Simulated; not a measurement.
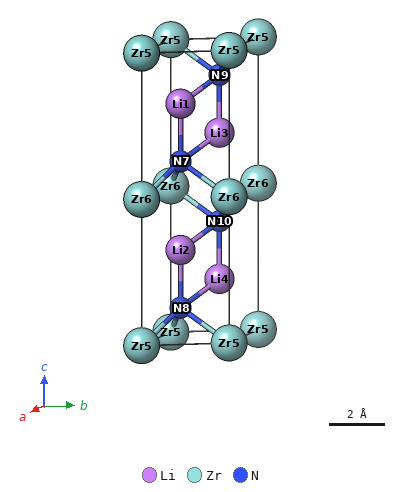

The input geometry of the first run (ball-and-stick view of the reduced cell, seen slightly off an axis; atoms are numbered from 1 in the order of the input).

## Two runs on Li$_{2}$ZrN$_{2}$

System: Li$_{2}$ZrN$_{2}$ (P-3m1, 10 atoms in the cell).
Method of the first run: DFT PBEsol, scalar-relativistic, plane waves, PAW, no spin polarisation.

The structure derives from a Materials Project entry. Text and figures count atoms from 1; the logs count them from 0 in places.

### Input file, the first run
```yaml
crystal:
  lattice:
    - [-3.2584935827, 0.0, 0.0]
    - [-1.6292467913, -2.8219382207, 0.0]
    - [0.0, 0.0, 10.8361561214]
  atoms:
    - { symbol: Li, position: [0.6666666667, 0.6666666667, 0.1912858415] }
    - { symbol: Li, position: [0.6666666667, 0.6666666667, 0.6912858415] }
    - { symbol: Li, position: [0.3333333333, 0.3333333333, 0.3087141585] }
    - { symbol: Li, position: [0.3333333333, 0.3333333333, 0.8087141585] }
    - { symbol: Zr, position: [0.0, 0.0, 0.0] }
    - { symbol: Zr, position: [0.0, 0.0, 0.5] }
    - { symbol: "N", position: [0.6666666667, 0.6666666667, 0.3887225067] }
    - { symbol: "N", position: [0.6666666667, 0.6666666667, 0.8887225067] }
    - { symbol: "N", position: [0.3333333333, 0.3333333333, 0.1112774933] }
    - { symbol: "N", position: [0.3333333333, 0.3333333333, 0.6112774933] }
basis:
  ecutwfc: 420
kpoints:
  mp_grid: { grid: [9, 9, 3] }
hamiltonian:
  xc: pbesol
scf:
  occupations: { method: gaussian, width: 0.05 }
output:
  forces: true
  stress: true
  eigenvalues: true
```

Launched with:
```bash
dft run input.yaml --threads 2 --pin off --max-ram 5120MiB --backend cpu --events-out ev --progress --plain --runs-dir out
```

Hardware: 2 threads of Arm Neoverse N1, 16 GiB of memory available, shared host.

### Output, shortened to warnings, some set-up lines, iterations and results (the first run)
```
Basis set: ecut = 420 eV, 1957 PW (Γ), exchange–correlation on 48×48×150 points (8 copies of the dense FFT grid, shifted against one another)
Symmetry: 24 space group operations
k-points: 31 of 243
Initial density: superposition of atomic densities (neutral atoms: chi_scale 0, normalization atom), corrected by the library's trained network
[...]
SCF iter   1: F=—  HF=-10595.527936 eV  |F-HF|=—  |Δ(HF+E_count)|=         —  Δρ=1.31e-2  dr2=1.99e-1  ethr=1.77e-3  ⟨swp⟩=6.3  Hψ=5013  notcnv=0  defer=14
SCF iter   2: F=—  HF=-10595.487110 eV  |F-HF|=—  |Δ(HF+E_count)|=   4.08e-2  Δρ=4.62e-3  dr2=2.87e-2  ethr=3.55e-4  ⟨swp⟩=2.0  Hψ=1598  notcnv=0  defer=102
SCF iter   3: F=—  HF=-10595.481272 eV  |F-HF|=—  |Δ(HF+E_count)|=   5.84e-3  Δρ=8.77e-4  dr2=7.05e-4  ethr=5.13e-5  ⟨swp⟩=2.0  Hψ=1471  notcnv=0  defer=46
SCF iter   4: F=—  HF=-10595.481150 eV  |F-HF|=—  |Δ(HF+E_count)|=   1.21e-4  Δρ=1.62e-4  dr2=2.02e-5  ethr=1.26e-6  ⟨swp⟩=2.1  Hψ=1531  notcnv=0  defer=46
SCF iter   5: F=—  HF=-10595.481140 eV  |F-HF|=—  |Δ(HF+E_count)|=   1.01e-5  Δρ=3.04e-5  dr2=6.91e-7  ethr=3.60e-8  ⟨swp⟩=2.1  Hψ=1748  notcnv=0  defer=46
SCF iter   6: F=-10595.481140 eV  HF=-10595.481140 eV  |F-HF|=4.42e-10  |Δ(HF+E_count)|=   1.46e-7  Δρ=5.39e-6  dr2=3.55e-8  ethr=1.79e-10  ⟨swp⟩=7.6  Hψ=4759  notcnv=0
SCF 1 converged in 6 iterations: F = -10595.481140 eV  dr2 = 3.55e-8
SCF converged after 6 iterations
Free energy (F): -10595.481140 eV
Harris-Foulkes:  -10595.481140 eV  (|F-HF|=4.42e-10)
Internal energy: -10595.481140 eV  (E = F + TS)
E sigma→0 (E₀):  -10595.481140 eV
Fermi energy:    10.537201 eV
--- Per-component energies (eV) ---
  E_band       = -464.277845
  E_kinetic    = 1286.058828
  E_local      = -2626.306739  (includes V_loc(G=0)·N_el)
  E_nonlocal   = 206.565575
  E_hartree    = 851.188117
  E_xc         = -609.494719
  E_vxc        = -750.438516  (∫ρ·V_xc dr)
  E_paw        = -6365.447749  (= ΣΔE_a)
  E_vpaw       = -282.534832  (= ΣTr[D̂ρ^β])
  E_aug_tail   = 0.000495  (compensation charges beyond the density's cutoff)
  E_ewald      = -3338.488784
  E_core_change = 0.443836  (= ΣΔE_core)
  E_smearing   = -0.000000  (= −TS)
  E_closure    = 0.000000  (closes the sum)
  Σ components = -10595.481140   (vs F -10595.481140, Δ=0.00e0)
--- Forces (eV/Å), atoms counted from 1 ---
  atom   1  Li     0.00000000     0.00000000    -0.00004902
  atom   2  Li     0.00000000    -0.00000000    -0.00004902
  atom   3  Li    -0.00000000     0.00000000     0.00004902
  atom   4  Li    -0.00000000     0.00000000     0.00004902
  atom   5  Zr     0.00000000    -0.00000000     0.00000000
  atom   6  Zr     0.00000000    -0.00000000    -0.00000000
  atom   7  N     -0.00000000    -0.00000000     0.00054491
  atom   8  N     -0.00000000    -0.00000000     0.00054491
  atom   9  N      0.00000000     0.00000000    -0.00054491
  atom  10  N      0.00000000     0.00000000    -0.00054491
  max |Σ_I F_I| component: 4.39e-17 eV/Å
--- Stress (GPa, compression-positive) ---
        0.003654      -0.000000      -0.000000
       -0.000000       0.003654      -0.000000
       -0.000000       0.000000      -0.005694
  P = ⅓ Tr σ = 0.0005 GPa (0.005 kbar)
```

The second run used a changed input.

### The two runs side by side

| quantity | the first run | the second run |
| --- | --- | --- |
| outcome | converged | converged |
| free energy per atom (eV) | −1059.5481 | −1059.5377 |
| gap on the mesh (eV) | 1.73 | 1.67 |
| pressure (GPa) | 0.00 | 0.08 |
| largest force (eV/Å) | 0.001 | 0.036 |
| SCF iterations | 6 | 6 |
| irreducible k-points | 31 | 8 |
| plane waves at Γ | 1957 | 1957 |
| wall time (shared host) | 6 s | 2.1 s |

What was changed in the input?

The change (lines with − go, lines with + come):
```diff
-  mp_grid: { grid: [9, 9, 3] }
+  mp_grid: { grid: [4, 4, 2] }
```

The free energy of the second run is 10.4 meV per atom higher, which measures how much it depends on this numerical setting. The gap on the mesh goes from 1.73 to 1.67 eV. The largest force goes from 0.001 to 0.036 eV/Å. The number of SCF iterations is the same. The irreducible k-points go from 31 to 8. On the same kind of shared host the second run took about 0.35 times as long.

### Output, shortened to warnings, some set-up lines, iterations and results (the second run)
```
Basis set: ecut = 420 eV, 1957 PW (Γ), exchange–correlation on 48×48×150 points (8 copies of the dense FFT grid, shifted against one another)
Symmetry: 24 space group operations
k-points: 8 of 32
Initial density: superposition of atomic densities (neutral atoms: chi_scale 0, normalization atom), corrected by the library's trained network
[...]
SCF iter   1: F=—  HF=-10595.413455 eV  |F-HF|=—  |Δ(HF+E_count)|=         —  Δρ=1.15e-2  dr2=1.48e-1  ethr=1.77e-3  ⟨swp⟩=6.1  Hψ=1293  notcnv=0  defer=3
SCF iter   2: F=—  HF=-10595.381473 eV  |F-HF|=—  |Δ(HF+E_count)|=   3.20e-2  Δρ=3.97e-3  dr2=2.03e-2  ethr=2.64e-4  ⟨swp⟩=2.0  Hψ=405  notcnv=0  defer=29
SCF iter   3: F=—  HF=-10595.377229 eV  |F-HF|=—  |Δ(HF+E_count)|=   4.24e-3  Δρ=7.36e-4  dr2=4.37e-4  ethr=3.62e-5  ⟨swp⟩=2.0  Hψ=385  notcnv=0  defer=13
SCF iter   4: F=—  HF=-10595.377172 eV  |F-HF|=—  |Δ(HF+E_count)|=   5.61e-5  Δρ=1.34e-4  dr2=1.57e-5  ethr=7.80e-7  ⟨swp⟩=2.2  Hψ=412  notcnv=0  defer=13
SCF iter   5: F=—  HF=-10595.377167 eV  |F-HF|=—  |Δ(HF+E_count)|=   5.78e-6  Δρ=3.02e-5  dr2=9.69e-7  ethr=2.80e-8  ⟨swp⟩=2.1  Hψ=450  notcnv=0  defer=13
SCF iter   6: F=-10595.377167 eV  HF=-10595.377167 eV  |F-HF|=3.00e-9  |Δ(HF+E_count)|=   1.22e-7  Δρ=5.89e-6  dr2=4.68e-8  ethr=1.79e-10  ⟨swp⟩=7.6  Hψ=1210  notcnv=0
SCF 1 converged in 6 iterations: F = -10595.377167 eV  dr2 = 4.68e-8
SCF converged after 6 iterations
Free energy (F): -10595.377167 eV
Harris-Foulkes:  -10595.377167 eV  (|F-HF|=3.00e-9)
Internal energy: -10595.377167 eV  (E = F + TS)
E sigma→0 (E₀):  -10595.377167 eV
Fermi energy:    10.528212 eV
--- Per-component energies (eV) ---
  E_band       = -464.039098
  E_kinetic    = 1286.460957
  E_local      = -2626.486093  (includes V_loc(G=0)·N_el)
  E_nonlocal   = 206.355483
  E_hartree    = 851.322228
  E_xc         = -609.524760
  E_vxc        = -750.476007  (∫ρ·V_xc dr)
  E_paw        = -6365.460530  (= ΣΔE_a)
  E_vpaw       = -282.539252  (= ΣTr[D̂ρ^β])
  E_aug_tail   = 0.000496  (compensation charges beyond the density's cutoff)
  E_ewald      = -3338.488784
  E_core_change = 0.443836  (= ΣΔE_core)
  E_smearing   = -0.000000  (= −TS)
  E_closure    = -0.000000  (closes the sum)
  Σ components = -10595.377167   (vs F -10595.377167, Δ=0.00e0)
--- Forces (eV/Å), atoms counted from 1 ---
  atom   1  Li    -0.00000000     0.00000000    -0.00485158
  atom   2  Li     0.00000000     0.00000000    -0.00485158
  atom   3  Li    -0.00000000    -0.00000000     0.00485158
  atom   4  Li    -0.00000000    -0.00000000     0.00485158
  atom   5  Zr    -0.00000000     0.00000000     0.00000000
  atom   6  Zr    -0.00000000     0.00000000     0.00000000
  atom   7  N     -0.00000000    -0.00000000     0.03647984
  atom   8  N     -0.00000000    -0.00000000     0.03647984
  atom   9  N      0.00000000     0.00000000    -0.03647984
  atom  10  N      0.00000000     0.00000000    -0.03647984
  max |Σ_I F_I| component: 3.47e-17 eV/Å
--- Stress (GPa, compression-positive) ---
        0.319538      -0.000000      -0.000000
       -0.000000       0.319538      -0.000000
       -0.000000      -0.000000      -0.389399
  P = ⅓ Tr σ = 0.0832 GPa (0.832 kbar)
```

For the second run: These settings are looser than, or depart from, a standard set-up, so the numbers are not reference values for this system.
